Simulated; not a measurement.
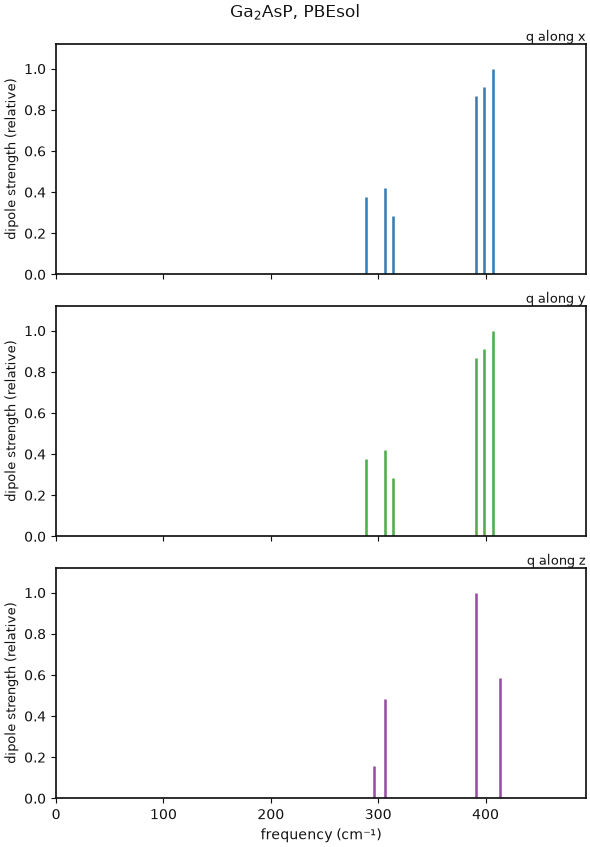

The figure shows the polar optical modes, transverse and longitudinal, for each direction of approach to the zone centre for Ga₂AsP, space group R3m (No. 160). Each panel is scaled to its strongest line.

Starting cell:
```yaml
crystal:
  lattice:
    - [1.89447, 1.09377, 6.19321]
    - [-1.89447, 1.09377, 6.19321]
    - [0.00000, -2.18755, 6.19321]
  atoms:
    - { symbol: Ga, position: [0.99733, 0.99733, 0.99733] }
    - { symbol: Ga, position: [0.50277, 0.50277, 0.50277] }
    - { symbol: P, position: [0.62542, 0.62542, 0.62542] }
    - { symbol: As, position: [0.12448, 0.12448, 0.12448] }
```

Method: optical phonons of an insulator on the approach to the zone centre along x, y and z with the field of polar modes, imaginary frequencies are negative; plane waves with PAW datasets. Level: PBEsol, no spin polarisation.

wave cutoff 420 eV; k mesh 12×12×12; occupations fixed; pressure 10 GPa.

### Where do the polar lines stronger than 2 % of the strongest lie for each direction?

Along x the polar lines lie at 289.1, 306.4, 313.7, 391.2, 398.2, 406.5 cm⁻¹; along y the polar lines lie at 289.1, 306.4, 313.7, 391.2, 398.2, 406.5 cm⁻¹; along z the polar lines lie at 296.3, 306.4, 391.2, 413.8 cm⁻¹.

Note: response not fully shown to be converged on the k mesh.

A run of the PBEsol phonon calculation behind this took 17 min of wall time on 2 threads of Arm Neoverse V2, with a peak memory of 4.4 GiB. Launch command: `dft run input.yaml --threads 2 --pin off --max-ram 6144MiB --backend cpu --events-out ev --progress --plain --runs-dir out`. The host was shared, and the program was a development build.
